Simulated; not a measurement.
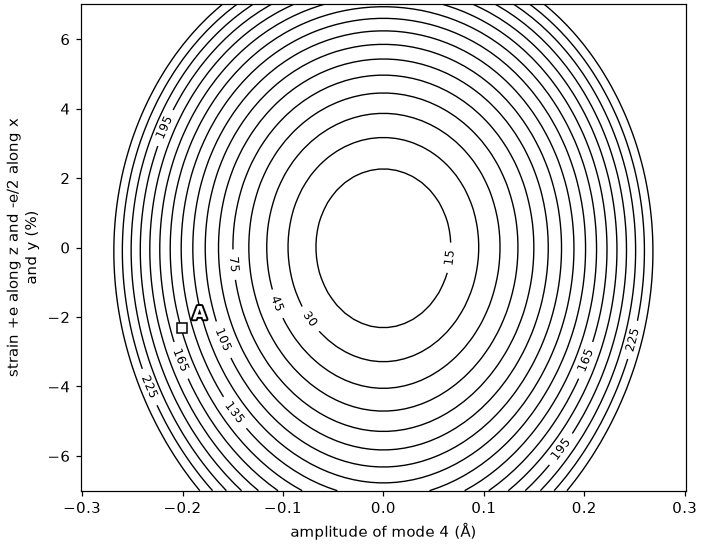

GaP (F-43m, No. 216; 4 atoms in the cell). The energy is mapped over a normal mode and a strain (zone-centre modes of the 4-atom cell of this scan, which folds in the wave vector (0, 1/2, 1/2) of the primitive cell). The first coordinate is: amplitude of mode 4 (101 cm⁻¹), largest displacement in the unstrained cell; the second: strain +e along z and -e/2 along x and y. Nothing is relaxed (the pattern is fixed in fractional coordinates). Grid: 7 × 7 points; 28 points were computed and 21 follow by symmetry. Points are written as (first, second). Energies: meV per cell, counted from the lowest grid point. All numbers below come from DFT LDA, scalar-relativistic, plane waves, PAW. Settings: cutoff 420 eV, k-mesh 8×8×6 in the order of the run's cell vectors, gaussian smearing 0.05 eV, no spin polarisation.

The picture shows contour lines labelled in meV (none above 240), the point A. Between grid points the surface is interpolated.

> Which way does the force act at A, and how strong is it?

A, at (−0.2 Å, −2.33 %), is not a stationary point. The computed force is 1300 meV for each Å towards larger values of the first coordinate and 13 meV for each 1 % towards larger values of the second coordinate.

PAW datasets: the set soft_1.

Cost: the run behind this (4 atoms in its input) took 13 min on one thread of Arm Neoverse N1. Command: `dft run input.yaml --threads 1 --pin off --max-ram 2048MiB --backend cpu --events-out ev --progress --plain --runs-dir out`. The host was shared with other jobs. The program was a development build.
